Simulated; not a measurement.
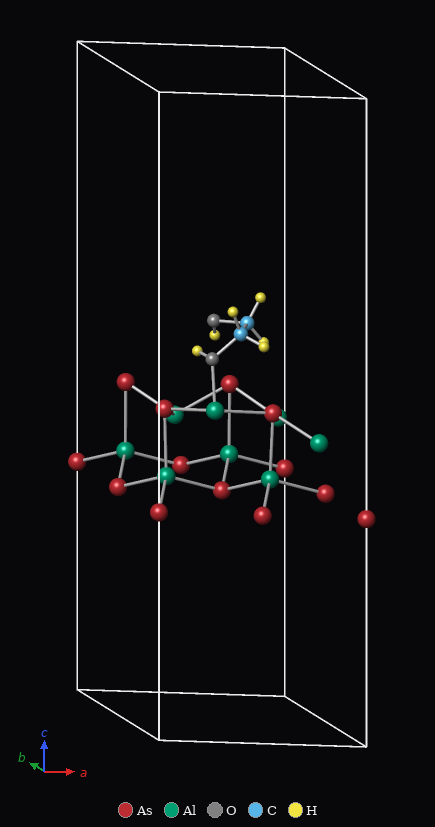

Structure drawing (ball-and-stick), viewed from the side at a slight tilt. Atoms at the boundary of the simulation cell (the box) are drawn once for each face, edge or corner they touch.

Al$_{4}$As$_{4}$H$_{3}$CO, a = 8.01 Å, b = 8.01 Å, c = 25.75 Å, α = 90.00°, β = 90.00°, γ = 120.00°.

The calculation: unnamed code, DFT PBE+D3(BJ), scalar-relativistic, plane waves, PAW, with a kinetic-energy cutoff of 420 eV, a 2×2×1 grid in reciprocal space, Gaussian smearing of 0.05 eV, no spin polarisation.

Is it conducting or gapped at this level?

Answer. A semiconductor at this level, with a gap of 0.48 eV on the k-mesh (the true edges may lie between mesh points, so the gap can be somewhat smaller).

The initial geometry was a structure as deposited in the Crystallography Open Database, from which, or from its relaxed cell, a slab was cut and an adsorbate added. The atoms were relaxed in a fixed cell with DFT PBE+D3(BJ), scalar-relativistic, plane waves, PAW, but for eight held in place.

Timing: the PBE+D3(BJ) relaxation behind this (26 atoms in its input) took 13 min on 4 threads of Intel Xeon Platinum 8488C (Sapphire Rapids), with a peak memory of 3.3 GiB. The host was shared, and the program was a development build.
